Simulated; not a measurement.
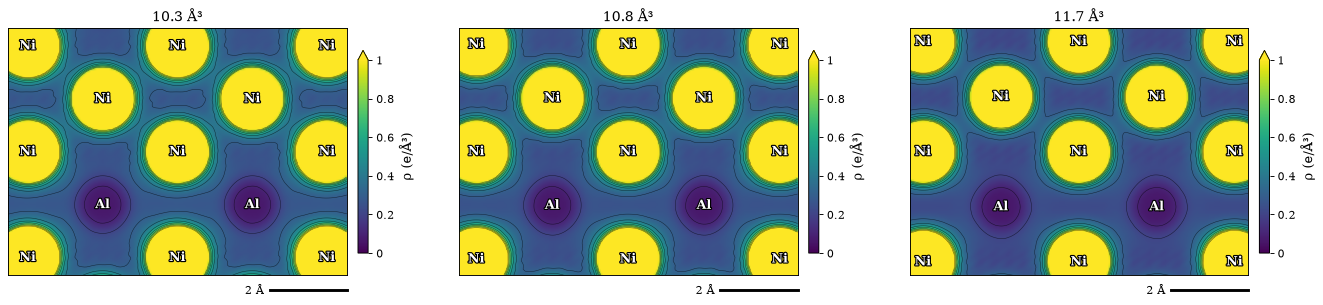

AlNi3. The valence charge density (pseudo) of cells scaled evenly to different volumes (given per atom above each panel), on the (101̄) plane of each (indices in the axes of the cell below), at one length scale and on one colour scale.

A structure from a database of computed crystals, not necessarily the ambient phase; the program warned that a starting moment wasn't kept; spin-polarised, but the moments vanished.

These are results of Kohn-Sham DFT of a periodic cell, PBE, built-in PAW, not measurements.

The largest cell:

```
Ni Al
1.0
     0.00000    2.85684    2.85684
     2.85684    0.00000    2.85684
     2.85684    2.85684    0.00000
Ni Al
3 1
Cartesian
  4.2853 4.2853 4.2853
  0.0000 0.0000 0.0000
  1.4284 1.4284 1.4284
  2.8568 2.8568 2.8568
```

| volume (Å³/atom) | Ni–Ni contact in the plane (Å) | ρ at its midpoint (e/Å³) | pressure (GPa) | 
| --- | --- | --- | --- |
| 10.34 | 2.377 | 0.387 | 22.1 | 
| 10.78 | 2.410 | 0.364 | 11.6 | 
| 11.22 | 2.443 | ? | ? | 
| 11.66 | 2.474 | 0.320 | −3.7 | 

### What values belong in the row with question marks?

Over the known rows ln ρ falls by 1.97 per Å of Ni–Ni distance (a least-squares line), which gives 0.340 e/Å³ at 2.443 Å; the calculation gives 0.342 e/Å³. For the pressure, a straight line in volume between the neighbouring rows gives 3.9 GPa; the calculation gives 3.1, lower because pressure rises ever faster on compression.

Run times: 4 timed runs behind this (PBE single point; inputs of 4 atoms) needed 6 to 6.5 s of wall time each, on 2 threads of Arm Neoverse V1. Launch command: `dft run input.yaml --threads 2 --pin off --max-ram 5120MiB --backend cpu --events-out ev --progress --plain --runs-dir out`. The hosts were shared, and the program was a development build.
